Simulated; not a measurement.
A periodic structure is given below.

```
Li Mn O
1.0
     3.11979    0.00000    0.00000
    -1.55990    2.70182    0.00000
     0.00000    0.00000   15.12306
Li Mn O
3 3 6
Direct
  0.66667 0.33333 0.83333
  0.33333 0.66667 0.16667
  0.00000 0.00000 0.50000
  0.00000 0.00000 0.00000
  0.66667 0.33333 0.33333
  0.33333 0.66667 0.66667
  0.33333 0.66667 0.92425
  0.00000 0.00000 0.74242
  0.00000 0.00000 0.25758
  0.66667 0.33333 0.07575
  0.66667 0.33333 0.59091
  0.33333 0.66667 0.40909
```

What does this file describe?

Chemical formula LiMnO$_{2}$. Space group: R-3m (No. 166). Lattice: rhombohedral (trigonal R). Prototype: α-NaFeO₂ type. Content of the cell: 3 Li, 3 Mn, 6 O (Z = 3). The neighbours of Li are six O in an octahedral arrangement at 2.27 Å. Mn is coordinated by six O in an octahedral arrangement at 2.13 Å. O is surrounded by three Li and three Mn in a distorted octahedral arrangement (2.27 Å to Li, 2.13 Å to Mn). With all bonds counted the structure is a three-dimensional framework. Leaving out the bonds to Li, what remains is MnO2 layers parallel to (001).

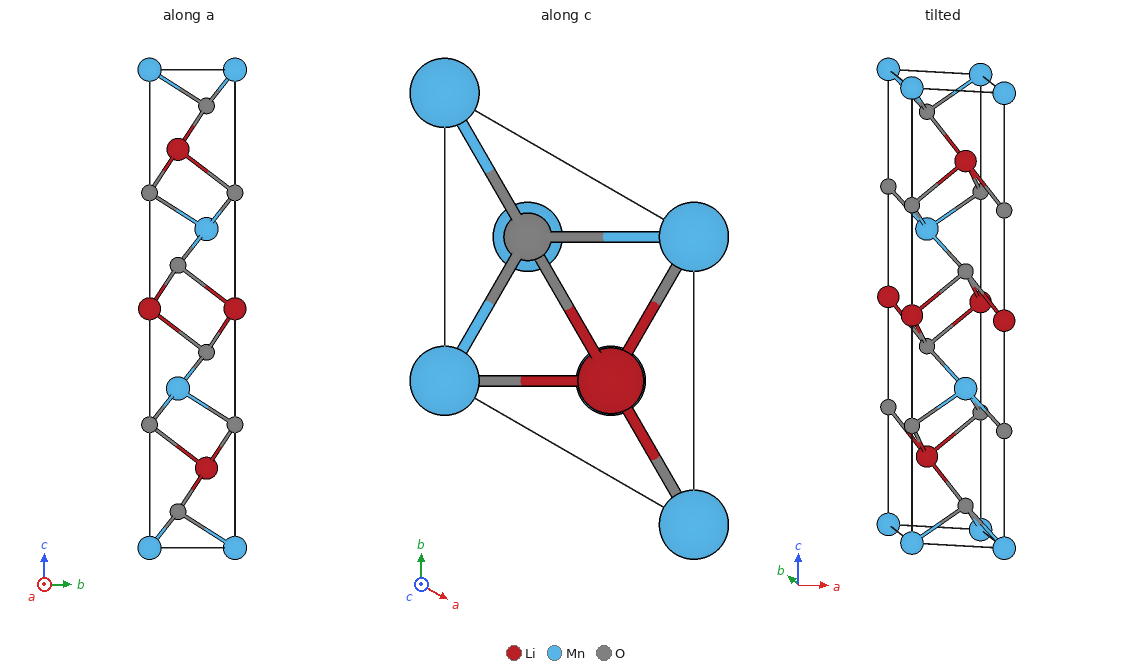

Drawn in the ball-and-stick manner and seen along the a axis, along the c axis and slightly off an axis. The wireframe shows the conventional unit cell.

Its origin is a structure listed in the Materials Project. Earlier steps of the study may have refined or changed the cell and positions. It went into a calculation with the program.

At this level of theory the cell isn't at rest (stretched, at -17 GPa and force components up to 0.9 eV/Å), so its distances can differ from those at equilibrium, the more so the softer the solid.

Run time: the PBE single point behind this (8 atoms in its input) took 3.4 min of wall time on one thread of Intel Xeon 6975P-C (Granite Rapids), with a peak memory of 2.2 GiB. Command: `dft run input.yaml --threads 1 --pin off --max-ram 2560MiB --backend cpu --events-out ev --progress --plain --runs-dir out`. The host was shared with other jobs. The program was a development build.
